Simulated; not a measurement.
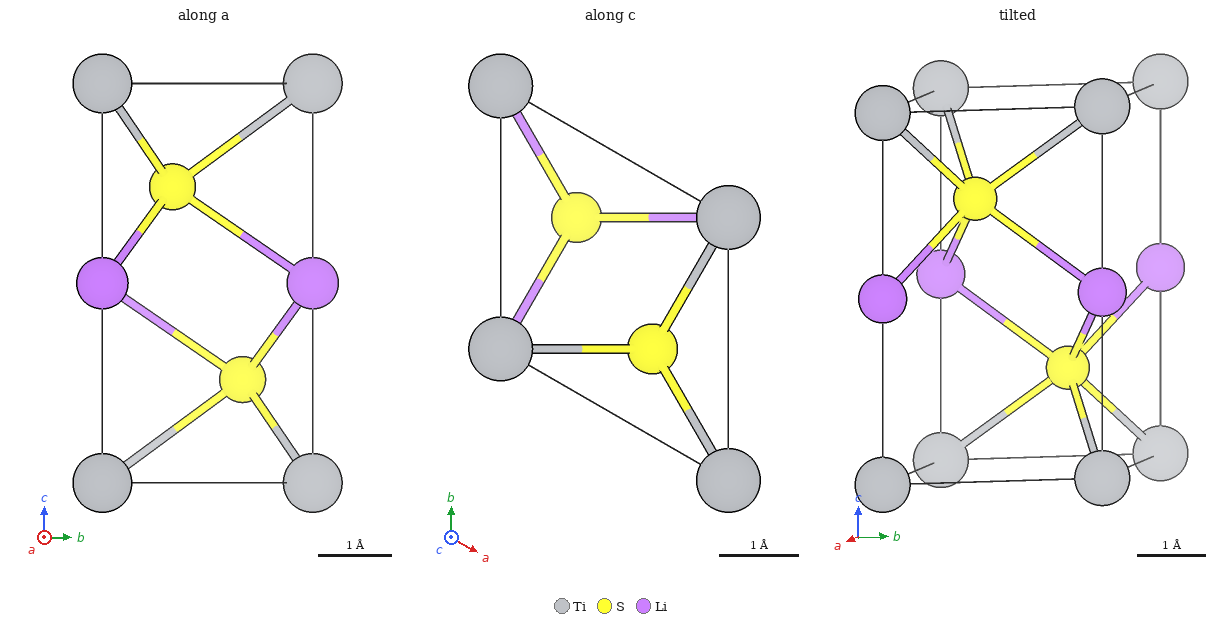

Ball-and-stick drawing of the structure, looking along the a axis, along the c axis and slightly off an axis. The lines enclose the conventional unit cell; boundary atoms appear with their images.

Find the formula by counting the atoms in the cell.

LiTiS₂. The cell holds 1 Li, 1 Ti, 2 S, counting shared atoms by their share.

Which of the Bravais lattices applies?

Primitive hexagonal lattice; the crystal system is trigonal.

Identify the space group.

P-3m1 (No. 164), with Ti on 1a, S on 2d and Li on 1b.

What surrounds each S atom?

Each S has three Ti and three Li in a distorted trigonal prismatic arrangement (about 2.4 Å to Ti, 2.4 Å to Li).

Describe the bonded network.

With all bonds counted the structure is a three-dimensional framework. Leaving out the bonds to Li, what remains is TiS2 layers parallel to (001).

Provenance: a structure based on an entry of the Crystallography Open Database. Earlier steps of the study may have refined or changed the cell and positions. A calculation with the program used it as input.

At this level of theory the cell isn't at rest (compressed, at 9 GPa), so its distances can differ from those at equilibrium, the more so the softer the solid.

Timing: the PBE+D3(BJ) single point behind this (4 atoms in its input) took 1.6 s of wall time on 2 threads of Intel Xeon 6975P-C (Granite Rapids), with a peak memory of 0.41 GiB. Launch command: `dft run input.yaml --threads 2 --pin off --max-ram 5120MiB --backend cpu --events-out ev --progress --plain --runs-dir out`. The host was shared, and the program was a development build.
